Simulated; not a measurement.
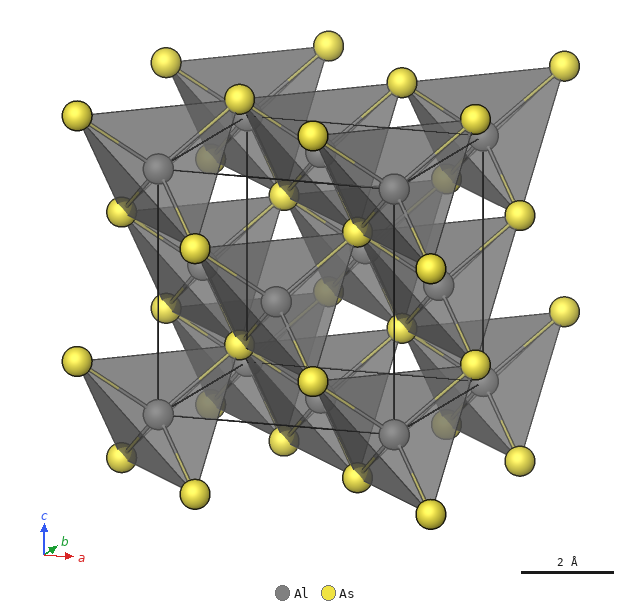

A polyhedral rendering, viewed slightly off an axis. Lines trace the edges of the conventional unit cell. A few atoms beyond the faces are included. Cell: a = 5.522 Å, b = 5.522 Å, c = 5.522 Å, α = 90.00°, β = 90.00°, γ = 90.00°.

Its composition is AlAs. The atoms follow space group F-43m (No. 216); the Bravais lattice is face-centred cubic. Type of structure: zinc blende (sphalerite type). Atoms per cell: 8 (4 Al, 4 As). The polyhedra are AlAs4 tetrahedra; they share corners. Around each Al lie four As in a tetrahedral arrangement at about 2.4 Å. Each As atom has four Al in a tetrahedral arrangement at about 2.4 Å around it. The bonds build a three-dimensional framework.

The cell started as a structure listed in the Materials Project. Earlier steps of the study may have refined or changed the cell and positions. It was set up as input for a calculation with the program.

Time and hardware: the PBEsol+D4 single point behind this (2 atoms in its input) lasted 0.43 s of wall time on one thread (processor not recorded). The program was a development build.
